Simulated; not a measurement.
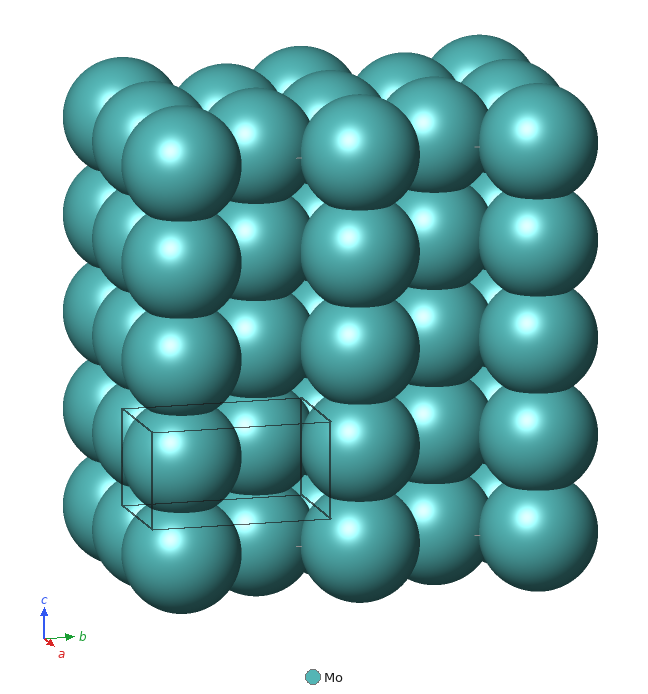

The figure gives a space-filling picture of the atoms, viewed slightly off an axis. The drawing covers 2×2×4 cells, and the solid lines enclose one conventional unit cell.

Mo, space group Cmmm (No. 65), a = 2.83 Å, b = 4.74 Å, c = 2.56 Å, α = 90.00°, β = 90.00°, γ = 90.00°.

Level of theory and settings: DFT PBEsol, scalar-relativistic, plane waves, PAW, wavefunction cutoff 420 eV, k-points about 0.15 Å⁻¹ apart, Gaussian smearing of 0.15 eV, no spin polarisation.

What does the calculation say: metal or gapped?

No gap: in this calculation bands cross the Fermi level.

How far is the cell from zero pressure?

The computed pressure is -10.5 GPa (stretched: it would shrink). The stress isn't hydrostatic: its largest component is 12.1 GPa in size.

The model was built from a structure listed in the Materials Project. The cell was then strained or its atoms displaced on purpose. It went into a calculation with the program.

At this level of theory the cell isn't at rest (stretched, at -11 GPa), so its distances can differ from those at equilibrium, the more so the softer the solid.

Run time: the PBEsol single point behind this took 4.4 s of wall time on one thread of AMD EPYC 9R45 (Zen 5), with a peak memory of 0.49 GiB. The command was `dft run input.yaml --threads 1 --pin off --max-ram 2560MiB --backend cpu --events-out ev --progress --plain --runs-dir out`. The host was shared, so the time is rough. The program was a development build.
